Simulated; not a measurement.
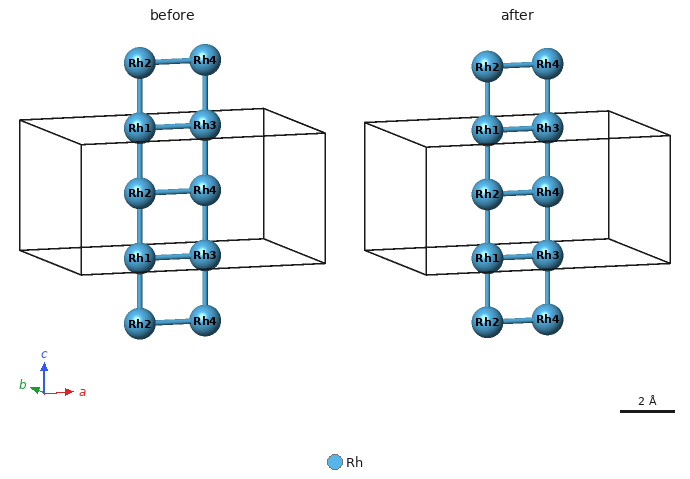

The structure of a wire of composition Rh before (left) and after (right) a relaxation, at one scale.

A ball-and-stick model of the cell of the calculation, with the vacuum cut short, seen slightly off an axis.

Case: ladder chain of atoms.

Computed with DFT PBE, scalar-relativistic, plane waves, PAW. Set-up: plane-wave cutoff 420 eV; k-point mesh 1 × 1 × 13; occupations gaussian; smearing width 0.05 eV; collinear spin; cell relaxed at fixed a, b, alpha, beta, gamma; force threshold 0.01 eV/Å; at most 45 steps.

Summarise the run.

After 5 accepted moves (6 points after the start) the energy has fallen by 0.389 eV per cell of the calculation. The largest force component goes from 1.3 to 0.0021 eV/Å. The SCF was repeated once at an unchanged geometry on a basis and grid sized afresh for the cell, which shifted the energy by 1.0 meV per cell of the calculation at most. The largest moves relative to the structure's centre, 0.10 Å, are those of Rh1, Rh2, Rh3 and Rh4. Along the periodic axis the drawn cell goes c 4.875 → 4.782 Å (−1.9 %). Some distances before and after: Rh1–Rh3 2.559 → 2.353 Å, Rh1–Rh2 2.437 → 2.391 Å. The run took 77 s on 2 threads of AMD EPYC 7R13 Processor (Zen 3), with other jobs on the host, peak memory 0.89 GiB.

Limits of the set-up: the k-point mesh may be coarse for a cell with partly filled bands.
